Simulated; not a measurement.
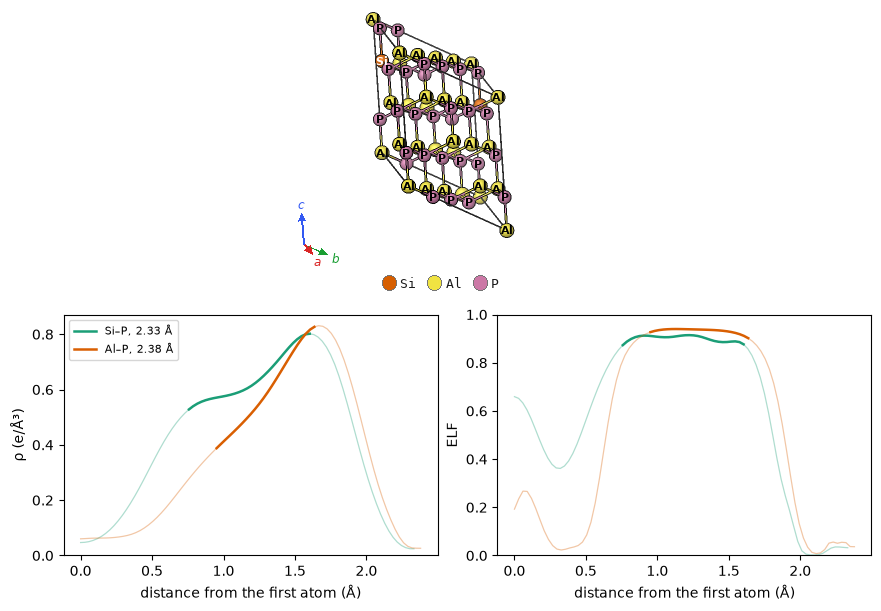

Figure 1: Al$_{15}$SiP$_{16}$ (cell charge −1, with a compensating background) (cell with a defect). Valence electron density and electron localisation function along straight lines between neighbouring atoms. Thin, pale parts lie inside the atomic spheres. The structure is drawn too.

All numbers below come from DFT PBE, scalar-relativistic, plane waves, PAW.

The density is the valence pseudo-density of a PAW calculation; it isn't the true density close to the nuclei.

```xyz
32
Lattice="5.5073 5.5073 -5.5073 -5.5073 -5.5073 -5.5073 -5.5073 5.5073 5.5073" Properties=species:S:1:pos:R:3 pbc="T T T"
Si   -8.2537    0.0002   -2.7579
Al   -5.5051    2.7481   -2.7414
Al   -2.7459    5.5074   -2.7579
Al   -2.7461    0.0002   -8.2646
Al   -5.4947    5.4922   -5.5158
Al   -8.2389    2.7482   -0.0093
Al    0.0128    0.0151   -5.5060
Al    2.7458    2.7484   -5.5060
Al    0.0131    8.2661   -2.7417
Al   -5.5051   -0.0160   -5.5054
Al   -2.7606    2.7588   -5.5165
Al   -5.5050   -2.7481   -2.7716
Al   -2.7461    0.0001   -2.7577
Al    0.0128    2.7485   -2.7714
Al   -5.5046    0.0147   -0.0089
Al   -2.7308    2.7591    0.0016
P    -9.6007    1.3465   -1.4103
P    -6.8699    4.1361   -1.3734
P     1.3779    1.3831   -6.8938
P    -4.1301    1.3711   -6.8804
P    -6.8695   -4.1359   -4.1410
P    -4.1168   -1.3839   -4.1409
P    -1.3746    1.3838   -4.1409
P     1.3776    4.1358   -4.1406
P    -1.3749    9.6310   -1.3735
P    -6.9068    1.3467   -4.1041
P    -4.1301    4.1230   -4.1286
P    -6.9065   -1.3463   -1.4109
P    -4.1168    1.3834   -1.3735
P    -1.3628    4.1240   -1.3865
P    -6.8692    1.3842    1.3786
P    -4.0929    4.1604    1.4030
```

Question: Compare the contacts.

Answer: Si–P (2.33 Å): ρ is about 0.6 e/Å³ halfway; the ELF peaks at about 0.90 between the atoms; localised, covalent bonding.
Al–P (2.38 Å): ρ is about 0.51 e/Å³ halfway; the ELF peaks at about 0.95 between the atoms; a shared electron pair.

Timing: the PBE relaxation behind this (32 atoms in its input) took 16 s of wall time on 4 threads of AMD EPYC 9R45 (Zen 5), with a peak memory of 1.5 GiB. Command: `dft run input.yaml --threads 4 --pin off --max-ram 10240MiB --backend cpu --events-out ev --progress --plain --runs-dir out`. The host was shared with other jobs. The program was a development build.
